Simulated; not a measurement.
Input

```
crystal:
  lattice:
    - [4.0761185321, 0.0, 0.0]
    - [0.0, 4.0894855086, 0.0]
    - [0.0, 0.0, 5.1611180268]
  atoms:
    - { symbol: Cu, position: [0.25, 0.25, 0.5], spin: 0.69 }
    - { symbol: Cu, position: [0.25, 0.75, 0.0], spin: 0.69 }
    - { symbol: Cu, position: [0.75, 0.75, 0.5], spin: 0.69 }
    - { symbol: Cu, position: [0.75, 0.25, 0.0], spin: 0.69 }
    - { symbol: O, position: [0.5, 0.0, 0.75], spin: 0.36 }
    - { symbol: O, position: [0.5, 0.0, 0.25], spin: 0.36 }
    - { symbol: O, position: [0.0, 0.5, 0.75], spin: 0.36 }
    - { symbol: O, position: [0.0, 0.5, 0.25], spin: 0.36 }
basis:
  ecutwfc: 500
kpoints:
  mp_grid: { grid: [10, 10, 8] }
hamiltonian:
  xc: r2scan
scf:
  occupations: { method: gaussian, width: 0.1 }
output:
  forces: true
  stress: true
  eigenvalues: true
  populations: true
  write_density: true
  write_potential: true
  elf: true
  volumetric_format: npy
magnetization:
  spin_polarized: true
```

Command:

```sh
dft run input.yaml --threads 1 --pin off --max-ram 2560MiB --backend cpu --events-out ev --progress --plain --runs-dir out
```

Space group Cccm; a cell that goes back to a database of computed crystals (as listed there, or changed since), not necessarily the ambient phase; spin-polarised.

Theory: DFT r2SCAN, scalar-relativistic, plane waves, PAW.

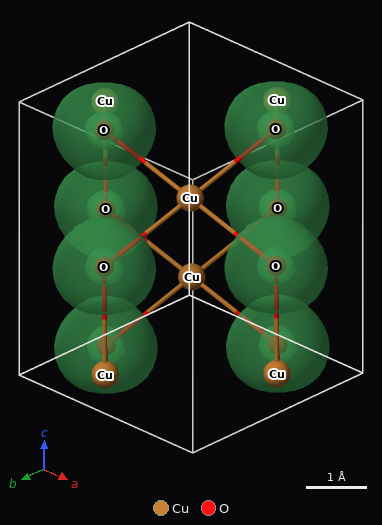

CuO. Isosurface of the ELF at 0.65 (green), seen at an oblique angle. Only the valence region is drawn (cores and ρ < 0.01 e/Å³ removed). Sticks mark near contacts.

Core electrons are frozen (PAW), and the valence fields are smoothed inside the atomic spheres.

> What do the ELF domains correspond to?

The surface consists of four regions wrapped around O (the valence shell of each), counted in one cell of 8 atoms. Any copies at cell faces, edges or corners count once. Along the contacts the grid gives the following. Cu–O (1.94 Å): the ELF peaks at about 0.85 in the valence shell of O, 0.6 Å from its nucleus, and is about 0.20 at the midpoint: no shared electron pair shows on this line.
